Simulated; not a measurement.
# Run report: AlCu, single-point calculation

The run: single-point calculation of AlCu (Pm-3m, 8 atoms in the cell). Method and program: DFT, PBEsol, dispersion d3bjatm, plane waves, PAW, no spin polarisation.

The structure derives from a Materials Project entry. Figures and captions count atoms from 1; the log counts them from 0 in places.

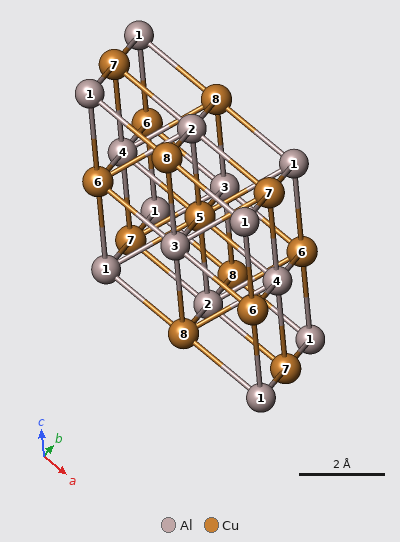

*The structure (ball-and-stick view of the cell of the calculation, seen slightly off an axis; atoms are numbered from 1 in the order of the input). An atom can appear more than once, as a periodic image.*

Near neighbours in the periodic cell (some may lie outside the picture): Al has 8 Cu at 2.56 Å; Cu has 8 Al at 2.56 Å.

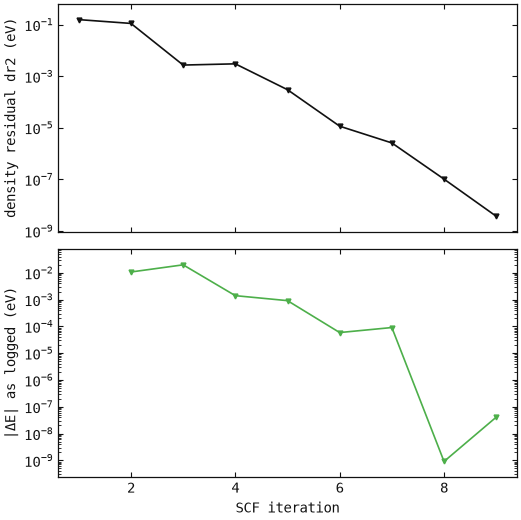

*Convergence of the self-consistent field: density residual dr2 and size of the energy change against the SCF iteration.*

The residual falls almost steadily, with no more than small rises.

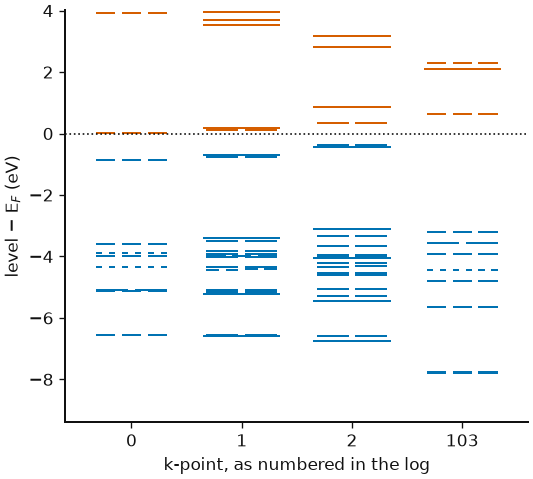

*Kohn–Sham levels near the Fermi level (dotted) at the few k-points that the log prints; levels within 0.02 eV of each other stand side by side.*

The system is metallic on the full mesh.

These pictures come from the run below.

**The input**
```yaml
crystal:
  lattice:
    - [-2.9560037107, 2.9560037107, 2.9560037107]
    - [2.9560037107, -2.9560037107, 2.9560037107]
    - [2.9560037107, 2.9560037107, -2.9560037107]
  atoms:
    - { symbol: Al, position: [0.0, 0.0, 0.0] }
    - { symbol: Al, position: [0.5, 0.5, 0.0] }
    - { symbol: Al, position: [0.5, 0.0, 0.5] }
    - { symbol: Al, position: [0.0, 0.5, 0.5] }
    - { symbol: Cu, position: [0.5, 0.5, 0.5] }
    - { symbol: Cu, position: [0.0, 0.0, 0.5] }
    - { symbol: Cu, position: [0.0, 0.5, 0.0] }
    - { symbol: Cu, position: [0.5, 0.0, 0.0] }
basis:
  ecutwfc: 420
kpoints:
  mp_grid: { grid: [14, 14, 14] }
hamiltonian:
  xc: pbesol
  dispersion: d3bjatm
scf:
  occupations: { method: gaussian, width: 0.15 }
  mixing: { algorithm: msr1, beta: 0.05, ndim: 8 }
output:
  forces: true
  eigenvalues: true
  stress: true
```

Launched with:
```bash
dft run input.yaml --threads 2 --pin off --max-ram 5120MiB --backend cpu --events-out ev --progress --plain --runs-dir out
```

**The program's output**
```
Engine: dft, x86_64-unknown-linux-gnu
Pseudopotentials: kind: paw
Pseudopotential: Al, paw, valence charge 3, recommended cutoff 420 eV (normal), Al.paw
Pseudopotential: Cu, paw, valence charge 19, recommended cutoff 420 eV (normal), Cu.paw
Functional definition: PBEsol
  exchange = pbesol_x
  correlation = pbesol_c
Crystal: 8 atoms, lattice volume = 103.318 Å³
Basis set: ecut = 420 eV, 1985 PW (Γ), exchange–correlation on 72×72×72 points (8 copies of the dense FFT grid, shifted against one another)
Bands: 53, of which v1, the nominal top of the filled ones, is band 44 counted from 1 (43 counted from 0)
Symmetry: 192 space group operations
Space group: Pm-3m (ITA 221), of the structure as read, at distance tolerance 4.7e-5 Å
k-points: 104 of 2744
Non-local potential: Al, projectors of the file, l = 0: 2, l = 1: 2, l = 2: 1
Non-local potential: Cu, projectors of the file, l = 0: 3, l = 1: 2, l = 2: 3, l = 3: 1
PAW form: soft (Blöchl's): semilocal exchange-correlation on the pseudo side does not see the compensation charge
PAW frozen core: Al, regenerated for the run's functional, and the local potential with it (the file was generated under x = pbe(κ = 0.804, μ = 0.2195149727645171), c = pbe(β = 0.06672455060314922))
PAW frozen core: Cu, regenerated for the run's functional, and the local potential with it (the file was generated under x = pbe(κ = 0.804, μ = 0.2195149727645171), c = pbe(β = 0.06672455060314922))
PAW one-centre angular grid: Al, 110 points (default); XC on 64 Gauss nodes
PAW one-centre angular grid: Cu, 590 points (default); XC on 64 Gauss nodes
Initial density: superposition of atomic densities (neutral atoms: chi_scale 0, normalization atom), corrected by the library's trained network
Initial wavefunctions: pseudopotential atomic-orbital guess
Functional: x = pbesol(κ = 0.804, μ = 0.12345679012345678), c = pbesol(β = 0.046)
SCF iter   1: F=—  HF=-28457.743855 eV  |F-HF|=—  |Δ(HF+E_count)|=         —  Δρ=1.72e-2  dr2=1.56e-1  ethr=1.77e-3  ⟨swp⟩=7.0  Hψ=21711  notcnv=0
preconditioner: auto → Kerker (q_TF=auto, 2.656 Å⁻¹)  [metal: Δε(μ)=0.020 eV  Ē_g=7.620 eV  σ=0.150 eV  W_gap=0.08  n_scr=42 (ndim 8)  ℏωp=27.3 eV  f_vac=0.000  D(μ)=2.52/eV (n_scr^D=12)]
SCF iter   2: F=—  HF=-28457.733155 eV  |F-HF|=—  |Δ(HF+E_count)|=   1.07e-2  Δρ=1.45e-2  dr2=1.11e-1  ethr=1.77e-4  ⟨swp⟩=1.0  Hψ=6344  notcnv=0
SCF iter   3: F=—  HF=-28457.713316 eV  |F-HF|=—  |Δ(HF+E_count)|=   1.98e-2  Δρ=1.75e-3  dr2=2.70e-3  ethr=1.26e-4  ⟨swp⟩=2.0  Hψ=8089  notcnv=0
SCF iter   4: F=—  HF=-28457.711916 eV  |F-HF|=—  |Δ(HF+E_count)|=   1.40e-3  Δρ=2.38e-3  dr2=3.01e-3  ethr=3.07e-6  ⟨swp⟩=2.1  Hψ=9282  notcnv=0
SCF iter   5: F=—  HF=-28457.711004 eV  |F-HF|=—  |Δ(HF+E_count)|=   9.12e-4  Δρ=5.28e-4  dr2=2.99e-4  ethr=3.07e-6  ⟨swp⟩=2.2  Hψ=7819  notcnv=0
SCF iter   6: F=—  HF=-28457.710946 eV  |F-HF|=—  |Δ(HF+E_count)|=   5.87e-5  Δρ=1.44e-4  dr2=1.15e-5  ethr=3.40e-7  ⟨swp⟩=2.0  Hψ=8191  notcnv=0
SCF iter   7: F=—  HF=-28457.711036 eV  |F-HF|=—  |Δ(HF+E_count)|=   9.04e-5  Δρ=6.90e-5  dr2=2.58e-6  ethr=1.30e-8  ⟨swp⟩=2.0  Hψ=8215  notcnv=0
SCF iter   8: F=—  HF=-28457.711036 eV  |F-HF|=—  |Δ(HF+E_count)|=  9.06e-10  Δρ=1.17e-5  dr2=1.02e-7  ethr=2.93e-9  ⟨swp⟩=1.0  Hψ=5283  notcnv=0
SCF iter   9: F=-28457.711036 eV  HF=-28457.711036 eV  |F-HF|=1.44e-9  |Δ(HF+E_count)|=   4.08e-8  Δρ=2.25e-6  dr2=3.71e-9  ethr=1.14e-10  ⟨swp⟩=8.5  Hψ=18811  notcnv=0
SCF 1 converged in 9 iterations: F = -28457.711036 eV  dr2 = 3.71e-9
  greatest PAW one-centre occupation: 1.000 electrons in one spin orbital (limit 2), on the Cu atom at site 7 (counted from 0), in its partial waves of l = 0
SCF converged after 9 iterations
Free energy (F): -28457.711036 eV
Harris-Foulkes:  -28457.711036 eV  (|F-HF|=1.44e-9)
Internal energy: -28457.682647 eV  (E = F + TS)
E sigma→0 (E₀):  -28457.696841 eV
Entropy (-TS):   -0.028389 eV (-3.549 meV/atom)
Fermi energy:    13.650928 eV
--- Per-component energies (eV) ---
  E_band       = -1685.547208
  E_kinetic    = 1300.777309
  E_local      = -20595.203228  (includes V_loc(G=0)·N_el)
  E_nonlocal   = 1593.841469
  E_hartree    = 9197.923586
  E_xc         = -519.785128
  E_vxc        = -586.303195  (∫ρ·V_xc dr)
  E_paw        = -8314.476805  (= ΣΔE_a)
  E_vpaw       = -1794.505284  (= ΣTr[D̂ρ^β])
  E_aug_tail   = 0.001216  (compensation charges beyond the density's cutoff)
  E_ewald      = -11118.507336
  E_disp       = -3.155094  (pairwise vdW)
  E_core_change = 0.901365  (= ΣΔE_core)
  E_smearing   = -0.028389  (= −TS)
  E_closure    = 0.000000  (closes the sum)
  Σ components = -28457.711036   (vs F -28457.711036, Δ=0.00e0)
--- Forces (eV/Å), atoms counted from 1 ---
  atom   1  Al    -0.00000000    -0.00000000    -0.00000000
  atom   2  Al    -0.00000000     0.00000000     0.00000000
  atom   3  Al    -0.00000000     0.00000000     0.00000000
  atom   4  Al    -0.00000000    -0.00000000     0.00000000
  atom   5  Cu     0.00000000    -0.00000000    -0.00000000
  atom   6  Cu     0.00000000    -0.00000000     0.00000000
  atom   7  Cu     0.00000000    -0.00000000     0.00000000
  atom   8  Cu     0.00000000     0.00000000    -0.00000000
  max |Σ_I F_I| component: 1.67e-28 eV/Å
--- Stress (GPa, compression-positive) ---
       -4.364247       0.000000       0.000000
        0.000000      -4.364247      -0.000000
        0.000000      -0.000000      -4.364247
  P = ⅓ Tr σ = -4.3642 GPa (-43.642 kbar)
--- Band table (eV; the first three rows and the last of 104) ---
  k-point 0: bands = ["-100.1715", "-100.1706", "-100.1706", "-100.1706", "-57.6905", "-57.6905", "-57.6905", "-57.6905", "-57.6905", "-57.6905", "-57.6817", "-57.6817", "-57.6817", "-57.6803", "-57.6803", "-57.6803", "1.8109", "7.1034", "7.1034", "7.1034", "8.5247", "8.5247", "8.5247", "8.5617", "8.5617", "9.3090", "9.3090", "9.3090", "9.3090", "9.3090", "9.3090", "9.6645", "9.6645", "9.6645", "9.7597", "9.7597", "9.7597", "9.7597", "9.7597", "9.7597", "10.0731", "10.0731", "10.0731", "12.7813", "12.7813", "12.7813", "13.6687", "13.6687", "13.6687", "17.5632", "17.5632", "17.5632", "20.0252"]
  k-point 1: bands = ["-100.1715", "-100.1706", "-100.1706", "-100.1706", "-57.6905", "-57.6905", "-57.6904", "-57.6903", "-57.6903", "-57.6903", "-57.6818", "-57.6818", "-57.6817", "-57.6804", "-57.6804", "-57.6803", "1.8554", "7.0658", "7.0973", "7.0973", "8.4309", "8.4920", "8.4920", "8.5655", "8.5676", "9.2216", "9.2216", "9.2276", "9.2276", "9.3113", "9.3136", "9.6267", "9.6367", "9.6512", "9.6572", "9.6601", "9.7385", "9.7385", "9.8401", "9.8401", "10.1703", "10.1703", "10.2429", "12.9037", "12.9037", "12.9651", "13.7539", "13.7539", "13.8477", "17.1967", "17.3364", "17.6173", "20.1823"]
  k-point 2: bands = ["-100.1715", "-100.1707", "-100.1706", "-100.1706", "-57.6905", "-57.6905", "-57.6900", "-57.6900", "-57.6900", "-57.6900", "-57.6821", "-57.6821", "-57.6816", "-57.6808", "-57.6808", "-57.6804", "1.9884", "6.8922", "7.0796", "7.0796", "8.2176", "8.3802", "8.3802", "8.5771", "8.5841", "9.0578", "9.0578", "9.1077", "9.1077", "9.3181", "9.3270", "9.4340", "9.4456", "9.6114", "9.6361", "9.6473", "9.6994", "9.6994", "9.9840", "9.9840", "10.3329", "10.3329", "10.5464", "13.2002", "13.2652", "13.2652", "14.0074", "14.0074", "14.5152", "16.4612", "16.8121", "17.7780", "20.5102"]
  k-point 103: bands = ["-100.1711", "-100.1711", "-100.1711", "-100.1700", "-57.6913", "-57.6913", "-57.6913", "-57.6897", "-57.6897", "-57.6897", "-57.6810", "-57.6810", "-57.6810", "-57.6810", "-57.6810", "-57.6810", "5.8548", "5.8548", "5.8548", "5.8922", "5.8922", "5.8922", "8.0001", "8.0001", "8.0001", "8.8525", "8.8525", "8.8525", "9.1965", "9.1965", "9.1965", "9.1965", "9.1965", "9.1965", "9.7221", "9.7221", "9.7221", "10.0933", "10.0933", "10.4529", "10.4529", "10.4529", "14.2754", "14.2754", "14.2754", "15.7599", "15.9618", "15.9618", "15.9618", "18.2955", "20.8494", "20.8494", "20.8494"]
```

**Key numbers**

```json
{"quantity": "outcome", "value": "converged"}
{"quantity": "space group (tolerance 0.01 Å)", "value": "Pm-3m (221)"}
{"quantity": "electrons treated", "value": "88"}
{"quantity": "free energy", "value": "−28457.7110 eV"}
{"quantity": "Fermi energy", "value": "13.651 eV"}
{"quantity": "gap on the k-point mesh", "value": "none (metallic)"}
{"quantity": "pressure", "value": "−4.36 GPa"}
{"quantity": "largest force (length of the vector)", "value": "under 0.001 eV/Å"}
{"quantity": "hardware", "value": "2 threads of AMD EPYC (Zen 3), 189 GiB of memory available, shared host"}
{"quantity": "wall time", "value": "38 s (CPU time 67 s)"}
{"quantity": "peak memory", "value": "0.67 GiB"}
```

Settings noted for this run: hamiltonian.dispersion set to d3bjatm; scf.mixing.algorithm set to msr1; scf.mixing.beta set to 0.05; scf.mixing.ndim set to 8.
